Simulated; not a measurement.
# Sc3Al: what the fields show

Input file:

```
crystal:
  lattice:
    - [4.3747949987, 0.0, 0.0]
    - [0.0, 4.3747949987, 0.0]
    - [0.0, 0.0, 4.3747949987]
  atoms:
    - { symbol: Sc, position: [0.5, 0.0342873209, 0.5] }
    - { symbol: Sc, position: [0.0, 0.4840120127, 0.5] }
    - { symbol: Sc, position: [0.5, 0.4840120127, 0.0] }
    - { symbol: Al, position: [0.0, -0.0038511024, 0.0] }
basis:
  ecutwfc: 420
kpoints:
  mp_grid: { grid: [12, 12, 12] }
hamiltonian:
  xc: pbesol
scf:
  occupations: { method: gaussian, width: 0.15 }
output:
  forces: true
  stress: true
  eigenvalues: true
  write_density: true
  write_potential: true
  elf: true
  volumetric_format: npy
```

Launched as:

```sh
dft run input.yaml --threads 2 --pin off --max-ram 5120MiB --backend cpu --events-out ev --progress --plain --runs-dir out
```

Below, planes, directions and counts refer to the conventional cell (a = 4.37 Å, b = 4.37 Å, c = 4.37 Å, α = 90.00°, β = 90.00°, γ = 90.00°).

Space group P4mm; a cell that goes back to a database of computed crystals (as listed there, or changed since), not necessarily the ambient phase; not relaxed (largest force 1.6 eV/Å).

All numbers below come from an electronic-structure code, DFT PBEsol, scalar-relativistic, plane waves, PAW.

The density is the valence pseudo-density of a PAW calculation; it isn't the true density close to the nuclei.

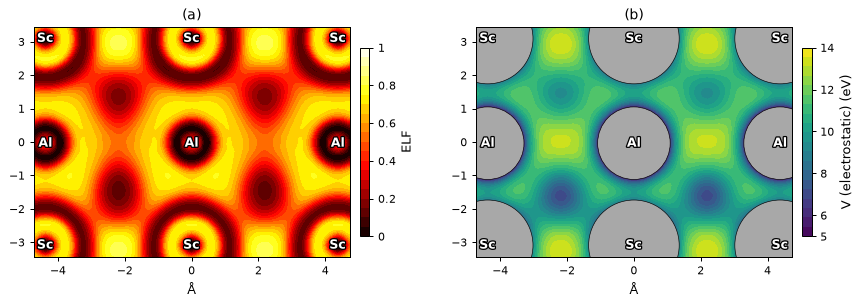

Figure 1. (a) ELF; (b) electrostatic potential (local pseudopotential plus Hartree) felt by an electron on the (101) plane of the conventional cell. Grey discs cover the atomic cores in the potential map.

Q: Read the bonding off the picture.

A: The plane passes through Sc and Al nuclei. Sc–Al (3.06 Å): the ELF peaks at about 0.70 in the valence shell of Al, 1.1 Å from its nucleus, and is about 0.45 at the midpoint. The ELF has a maximum of about 0.85 in the space between the atoms, 2.1 Å from six Sc atoms, on no atom or two-centre bond. The features right at Sc lie inside the PAW spheres, where the map follows smoothed inner orbitals and isn't to be read closely. Outside the cores the potential energy rises away from the atoms and is highest about 2.1 Å from the nearest atoms; its zero is arbitrary.

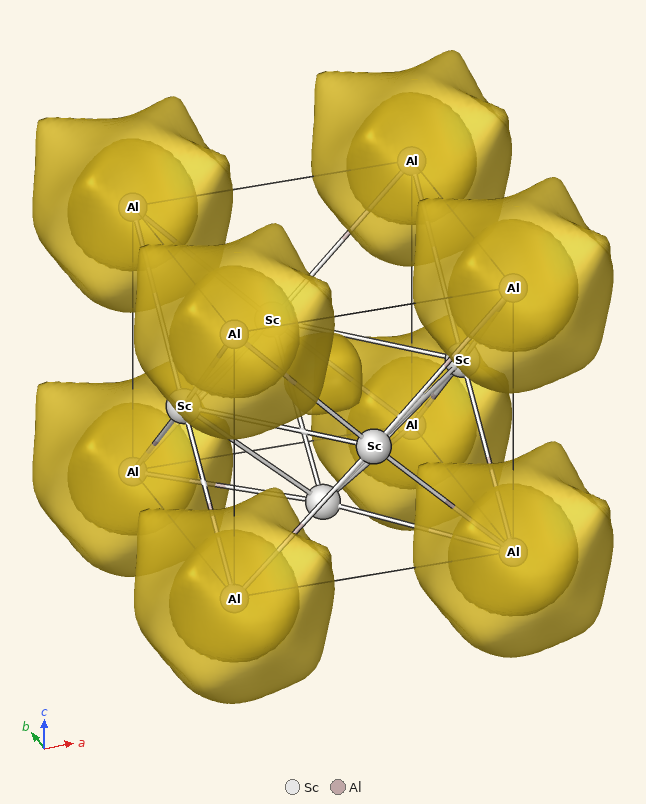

Figure 2. Isosurface of the ELF at 0.65 (yellow), seen at an oblique angle. Core shells and regions of very low density are left out. Sticks mark near contacts.

Q: What do the ELF domains correspond to?

A: The surface consists of one region wrapped around Al (its valence shell) and one pocket between the atoms, centred on no nucleus (multi-centre or interstitial), counted in one cell of 4 atoms. Any copies at cell faces, edges or corners count once. Along the contacts the grid gives the following. Sc–Sc (2.94 Å): the ELF is about 0.15 at the midpoint: no localised pair shows between them.

Q: Does the calculation make it a metal, or give it a gap?

A: It is metallic or semimetallic at this level of theory: no gap opens.

Time and hardware: the PBEsol single point behind this (4 atoms in its input) took 19 s (wall time) on 2 threads of Arm Neoverse V2, with a peak memory of 0.54 GiB. The host was shared with other jobs. The program was a development build.
